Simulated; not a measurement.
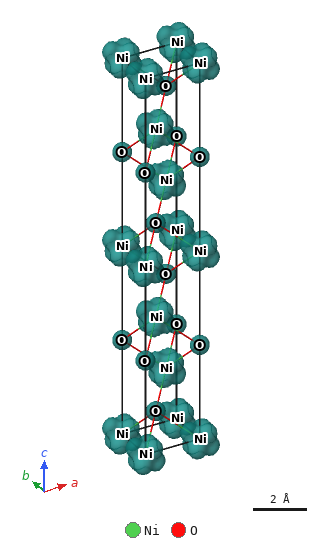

The picture shows: NiO. Isosurface of the spin density at +0.2 e/Å³ (teal), seen slightly off an axis. Sticks mark near contacts.

Space group Fm-3m; the SCF solution may not be the lowest one; Hubbard U of 6.2 eV on Ni d only; the program warned that a lower state may break the symmetry and another magnetic order may lie lower; spin-polarised.

Computed with DFT PBE+U, scalar-relativistic, plane waves, PAW.

Core electrons are frozen (PAW), and the valence fields are smoothed inside the atomic spheres.

Where is the spin, and how is it ordered?

Answer. The largest spin moments sit on Ni: +1.7 μB (×6) in one cell of 12 atoms, with smaller moments on other sites: O (up to +0.19 μB): parallel main moments (a ferromagnetic arrangement) in this solution. The cell of the calculation (12 atoms) carries 12.0 μB of net spin moment.

A run of the PBE+U single point behind this (12 atoms in its input) took 58 s (wall time) on 2 threads of Intel Xeon Platinum 8375C (Ice Lake), with a peak memory of 1.3 GiB. The host was shared with other jobs. The program was a development build.
